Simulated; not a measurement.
## GaP: 9 runs along one coordinate

System: GaP (4 atoms in the cell).
Method: DFT PBEsol, scalar-relativistic, plane waves, PAW, no spin polarisation.

The 9 runs differ only in the geometry, by a strain of the cell at fixed fractional positions. Against run 5, the strain is εzz = η. The structure derives from a Materials Project entry.

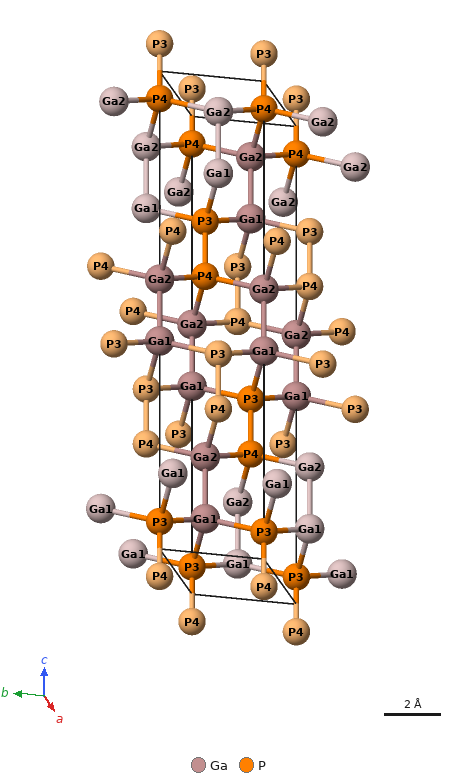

Figure 1. The structure of run 5 (ball-and-stick view of the cell 3 times as large as that of the calculation, set on its symmetry axes, seen at an oblique angle; neighbours outside the cell are drawn fainter; atoms are numbered from 1 in the order of the input).

## Input of run 5
```yaml
crystal:
  lattice:
    - [1.9430151755, 1.1218003346, 6.4629641508]
    - [-1.9430151755, 1.1218003346, 6.4629641508]
    - [0.0, -2.2436006692, 6.4629641508]
  atoms:
    - { symbol: Ga, position: [0.435372, 0.435372, 0.435372] }
    - { symbol: Ga, position: [0.564628, 0.564628, 0.564628] }
    - { symbol: P, position: [0.057389, 0.057389, 0.057389] }
    - { symbol: P, position: [0.942611, 0.942611, 0.942611] }
basis:
  ecutwfc: 420
kpoints:
  mp_grid: { grid: [12, 12, 12] }
hamiltonian:
  xc: pbesol
scf:
  occupations: { method: cold, width: 0.1 }
output:
  forces: true
  stress: true
  eigenvalues: true
```

Command:
```bash
dft run input.yaml --threads 1 --pin off --max-ram 2560MiB --backend cpu --events-out ev --progress --plain --runs-dir out
```

Lattice vectors (Å) and fractional positions of run 5:
```
   1.943015    1.121800    6.462964
  -1.943015    1.121800    6.462964
   0.000000   -2.243601    6.462964
Ga  0.435372  0.435372  0.435372
Ga  0.564628  0.564628  0.564628
P   0.057389  0.057389  0.057389
P   0.942611  0.942611  0.942611
```

Run 2 differs from it as follows:
```diff
-    - [1.9430151755, 1.1218003346, 6.4629641508]
-    - [-1.9430151755, 1.1218003346, 6.4629641508]
-    - [0.0, -2.2436006692, 6.4629641508]
+    - [1.9430151755, 1.1218003346, 6.3343479488]
+    - [-1.9430151755, 1.1218003346, 6.3343479488]
+    - [0.0, -2.2436006692, 6.3343479488]
```

## Results, with one run withheld

```tsv
run	strain parameter η (%)	free energy per atom, from the lowest run given (meV)	pressure (GPa)	gap on the mesh (eV)
1	−2.4876	1.00	−1.17	0.83
2	−1.9900	?	?	?
3	−1.4925	0.00	−2.03	0.78
4	−0.9950	0.63	−2.43	0.76
5	0.0000	3.98	−3.19	0.71
6	0.4975	6.63	−3.54	0.68
7	0.9950	9.90	−3.87	0.66
8	1.2438	11.76	−4.03	0.64
9	1.4925	13.76	−4.19	0.63
```

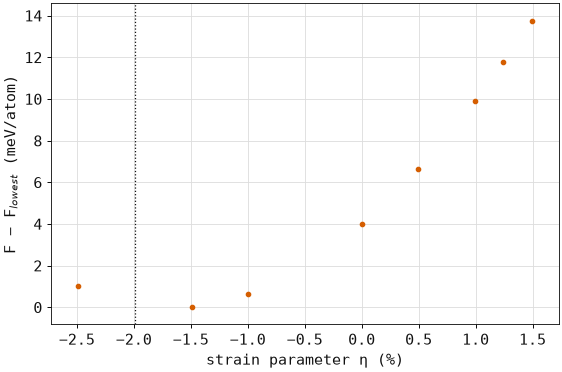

Figure 2. Free energy per atom of the runs given; the dotted line marks run 2.

What should run 2 give?

A cubic polynomial in the coordinate, fitted to the 8 runs given, misses them by under 0.01 meV per atom. With x = η + 0.0933, it reads F = 3.5479 + 4.4578 x + 1.316 x² − 0.042298 x³ (meV per atom). At run 2 it gives 0.12 meV per atom, and the run itself gives 0.11. The fit has its minimum at η = −1.6675 %. The gap on the mesh goes, without turning, from 0.83 eV in run 1 to 0.63 eV in run 9; run 2 has 0.80 eV. These are gaps of this functional on this mesh, which can miss the band edges; they aren't the measured gap.

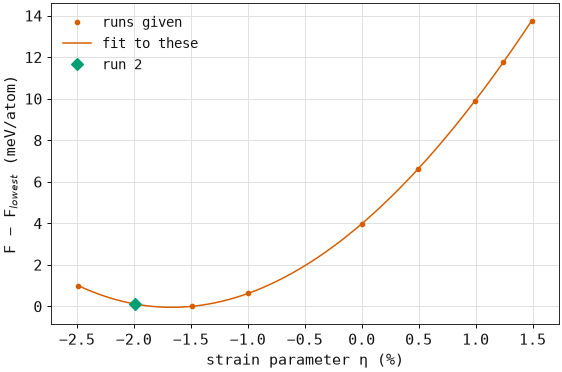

Figure 3. The fit and the withheld run.

## Output, shortened to warnings, some set-up lines, iterations and results (run 2)
```
Basis set: ecut = 420 eV, 1665 PW (Γ), FFT grids on a1−a3, a2−a3, a3, exchange–correlation on 54×54×90 points (8 copies of the dense FFT grid, shifted against one another)
Symmetry: 12 space group operations
k-points: 189 of 1728
Initial density: superposition of atomic densities (neutral atoms: chi_scale 0, normalization atom), corrected by the library's trained network
[...]
SCF iter   1: F=—  HF=-8967.595561 eV  |F-HF|=—  |Δ(HF+E_count)|=         —  Δρ=5.15e-3  dr2=6.26e-2  ethr=1.77e-3  ⟨swp⟩=6.2  Hψ=21087  notcnv=0
SCF iter   2: F=—  HF=-8967.578488 eV  |F-HF|=—  |Δ(HF+E_count)|=   1.71e-2  S|Δr|=   3.74e-8  Δρ=2.03e-3  dr2=5.99e-3  ethr=1.74e-4  ⟨swp⟩=2.0  Hψ=6524  notcnv=0
SCF iter   3: F=—  HF=-8967.577381 eV  |F-HF|=—  |Δ(HF+E_count)|=   1.11e-3  S|Δr|=   3.57e-9  Δρ=7.51e-4  dr2=5.96e-4  ethr=1.66e-5  ⟨swp⟩=2.0  Hψ=7570  notcnv=0
SCF iter   4: F=—  HF=-8967.577323 eV  |F-HF|=—  |Δ(HF+E_count)|=   5.77e-5  S|Δr|=  2.50e-10  Δρ=3.94e-4  dr2=1.95e-4  ethr=1.66e-6  ⟨swp⟩=2.0  Hψ=7578  notcnv=0
SCF iter   5: F=—  HF=-8967.577360 eV  |F-HF|=—  |Δ(HF+E_count)|=   3.70e-5  S|Δr|=  1.60e-10  Δρ=1.08e-4  dr2=1.42e-5  ethr=5.41e-7  ⟨swp⟩=2.7  Hψ=7551  notcnv=0
SCF iter   6: F=—  HF=-8967.577366 eV  |F-HF|=—  |Δ(HF+E_count)|=   5.59e-6  S|Δr|=  6.97e-11  Δρ=3.02e-5  dr2=4.88e-7  ethr=3.96e-8  ⟨swp⟩=2.0  Hψ=7430  notcnv=0
SCF iter   7: F=-8967.577366 eV  HF=-8967.577366 eV  |F-HF|=2.04e-10  |Δ(HF+E_count)|=   3.26e-7  S|Δr|=  1.20e-11  Δρ=5.10e-6  dr2=1.43e-8  ethr=2.78e-10  ⟨swp⟩=8.5  …
SCF 1 converged in 7 iterations: F = -8967.577366 eV  dr2 = 1.43e-8
SCF converged after 7 iterations
Stability not checked: this state was not tested for a lower state beside it, because cold or Methfessel-Paxton smearing, or corrected tetrahedra, fill the levels in a way that the test cannot read (fill_not_monotonic; see scf.lower_state_search)
Free energy (F): -8967.577366 eV
F+E_penalty+E_count: -8967.577366 eV  (lagrangian_ev)
Harris-Foulkes:  -8967.577366 eV  (|F-HF|=2.04e-10)
Internal energy: -8967.577366 eV  (E = F + TS)
E sigma→0 (E₀):  -8967.577366 eV
Fermi energy:    7.520066 eV
Step filling:    the computed levels leave a gap of 0.8048 eV = 8.0 smearing widths at the electron count; against every level under it full and every level over it empty, smearing changes F+E_penalty+E_count by +2.39e-11 meV and its σ→0 estimate by -5.96e-9 meV
--- Per-component energies (eV) ---
  E_band       = -125.425610
  E_kinetic    = 371.864053
  E_local      = -4502.721051  (includes V_loc(G=0)·N_el)
  E_nonlocal   = 917.961173
  E_hartree    = 2079.843688
  E_xc         = -259.232524
  E_vxc        = -237.795325  (∫ρ·V_xc dr)
  E_paw        = -5005.250419  (= ΣΔE_a)
  E_vpaw       = -834.414377  (= ΣTr[D̂ρ^β])
  E_aug_tail   = -0.000207  (compensation charges beyond the density's cutoff)
  E_ewald      = -2571.860228
  E_core_change = 1.818148  (= ΣΔE_core)
  E_smearing   = 0.000000  (= −TS)
  E_closure    = 0.000000  (closes the sum)
  E_count      = -0.000000  (occupations off the electron count; not in F)
  Σ components = -8967.577366   (vs F -8967.577366, Δ=0.00e0)
--- Forces (eV/Å), atoms counted from 1 ---
  atom   1  Ga     0.00000000     0.00000000    -0.02795753
  atom   2  Ga     0.00000000    -0.00000000     0.02795753
  atom   3  P      0.00000000     0.00000000     0.35025435
  atom   4  P      0.00000000    -0.00000000    -0.35025435
  max |Σ_I F_I| component: 1.11e-16 eV/Å
--- Stress (GPa, compression-positive) ---
       -2.794610       0.000000       0.000000
        0.000000      -2.794610      -0.000000
        0.000000       0.000000       0.752332
  P = ⅓ Tr σ = -1.6123 GPa (-16.123 kbar)
```

Timing: 9 timed runs behind this (PBEsol single point; inputs of 4 atoms) took 35 to 36 s of wall time each (median 35 s), on one thread of Arm Neoverse N1. The hosts were shared with other jobs. The program was a development build.
